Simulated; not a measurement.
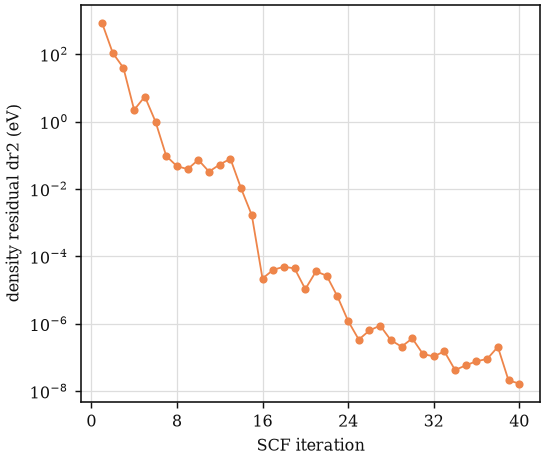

The plot shows the SCF iterations of a calculation: density residual dr2. dr2 is the charge part; the magnetisation has a residual of its own.

The run: Cr$_{4}$FeCuS$_{8}$ (F-43m, 14 atoms in the cell), by DFT, PBE+U, PAW, plane waves, scalar-relativistic; cutoff 420 eV, 3×3×3 k-mesh, Fermi–Dirac smearing of 0.03 eV, collinear spins, U = 2.8 eV on Cr d, 4.9 eV on Cu d and 6.7 eV on Fe d.

Q: Did the calculation converge?

A: The run converged; it took 40 iterations. The residual falls unevenly and jumps up by a factor of two or more 3 times on the way down. The program keeps the magnetisation out of the quasi-Newton mixer until iteration 7 and then restarts the mixer with it. The state reached needn't be the lowest one.

Q: What is the residual at the start and at the end?

A: It starts near 900 and ends near 2 × 10⁻⁸ eV.

Time and hardware: the run behind this (14 atoms in its input) took 68 s of wall time on 4 threads of Arm Neoverse V2, with a peak memory of 1.2 GiB. The host was shared, and the program was a development build.
